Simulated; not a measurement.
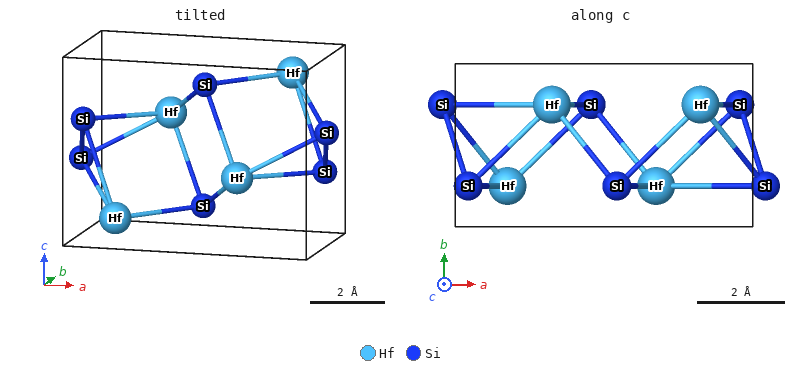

A ball-and-stick picture of a crystal structure, seen slightly off an axis and along the c axis. The conventional unit cell is drawn as a box.

**Work out the formula from the picture.**

HfSi. The cell holds 4 Hf, 4 Si, counting shared atoms by their share.

**What lattice type does the structure have?**

Primitive orthorhombic.

**Is the bonded network molecular, chain-like, layered or three-dimensional?**

The bonds build a three-dimensional framework.

The cell started as a structure as deposited in the Crystallography Open Database. The geometry comes from a coarse first relaxation with the program, DFT PBE, scalar-relativistic, plane waves, PAW.

Timing: a run of the PBE cell relaxation behind this (8 atoms in its input) took 46 s of wall time on 2 threads of Intel Xeon Platinum 8488C (Sapphire Rapids). The host was shared with other jobs. The program was a development build.
